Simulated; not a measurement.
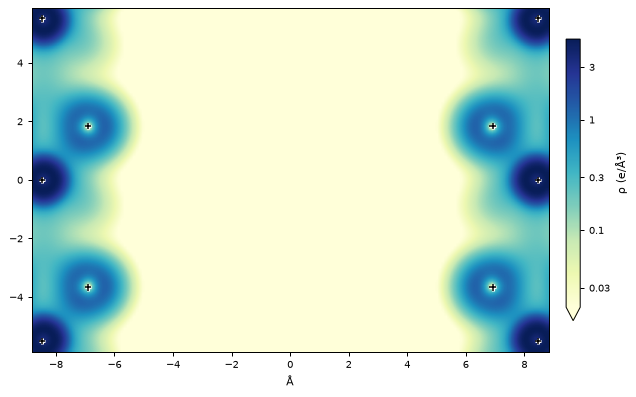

The valence charge density (pseudo) on a plane through atoms (crosses mark nuclei in the plane).

Theory: Kohn-Sham DFT of a periodic cell, PBE0, built-in PAW.

Candidates:
A. WS2, a = 3.18 Å, b = 3.18 Å, c = 16.95 Å, α = 90.00°, β = 90.00°, γ = 120.00°. Space group P-6m2; a cell that goes back to a database of computed crystals (as listed there, or changed since), not necessarily the ambient phase.
B. HfO2, a = 5.06 Å, b = 5.06 Å, c = 5.06 Å, α = 90.00°, β = 90.00°, γ = 90.00°. Space group Fm-3m.
C. CuAu, a = 2.81 Å, b = 2.81 Å, c = 3.69 Å, α = 90.00°, β = 90.00°, γ = 90.00°. Space group P4/mmm; computed pressure about 3 GPa in this cell.

> Which candidate gave the map?

Candidate A: WS2 on the (110) plane of the conventional cell, which holds W and S. W–S (2.41 Å): ρ at the midpoint is about 0.64 e/Å³.

Run times: 3 timed runs behind this (inputs of 2 to 3 atoms) took 23 s to 2.9 min of wall time each, on 2 threads of AMD EPYC 7R13 (Zen 3) or Arm Neoverse V1, plus one NVIDIA H100 GPU for 2 of the runs. The hosts were shared with other jobs. The program was a development build.
